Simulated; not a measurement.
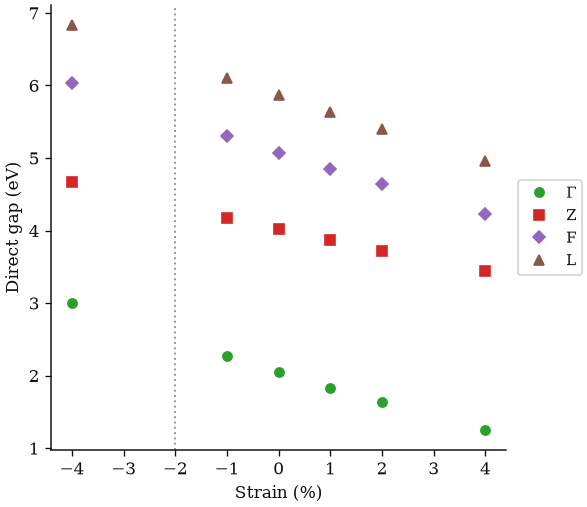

Direct gap at each named k point. One run is left out (dotted line).

System: SnO₂, space group R-3m, 3 atoms in the primitive cell; unstrained, a = 3.234 Å, c = 14.402 Å (hexagonal axes). The cell is strained along x and y by the value listed, with the other lengths fixed. The atoms keep their fractional positions. Method: PBE, built-in PAW, no spin polarisation, no spin-orbit coupling, 10×10×10 k mesh, 420 eV cutoff, Fermi-Dirac smearing of 0.05 eV.

| strain | Γ (eV) | Z (eV) | F (eV) | L (eV) | gap on the mesh (eV) |
| --- | --- | --- | --- | --- | --- |
| −4 % | 3.00 | 4.67 | 6.03 | 6.83 | 2.77 |
| −1 % | 2.27 | 4.18 | 5.30 | 6.11 | 2.13 |
| 0 % | 2.05 | 4.02 | 5.07 | 5.87 | 1.94 |
| +1 % | 1.83 | 3.87 | 4.85 | 5.63 | 1.75 |
| +2 % | 1.63 | 3.72 | 4.64 | 5.40 | 1.56 |
| +4 % | 1.25 | 3.44 | 4.23 | 4.96 | 1.20 |

Fill in the row for −2 %.

Fits through the other points give 2.50 eV at Γ, 4.33 eV at Z, 5.54 eV at F and 6.34 eV at L (parabolas). The run itself gives 2.50, 4.34, 5.54 and 6.35 eV, within 0.01 eV of the estimates.

The smallest gap over all k points computed is 2.77, 2.34, 2.13, 1.94, 1.75, 1.56 and 1.20 eV in turn; it lies up to 0.23 eV under the lowest value plotted. LDA, GGA and most meta-GGA functionals understate gaps. Most measured crystals of this composition in the Crystallography Open Database have another space group (No. 136). The usual form of SnO2 is rutile.

Timing: 7 timed runs behind this (PBE single point; inputs of 3 atoms) needed 1.8 to 3.8 s of wall time each (median 2.1 s), on 2 threads of Arm Neoverse V1 or Arm Neoverse V2. Launch command: `dft run input.yaml --threads 2 --pin off --max-ram 5632MiB --backend cpu --events-out ev --progress --plain --runs-dir out`. The hosts were shared, and the program was a development build.
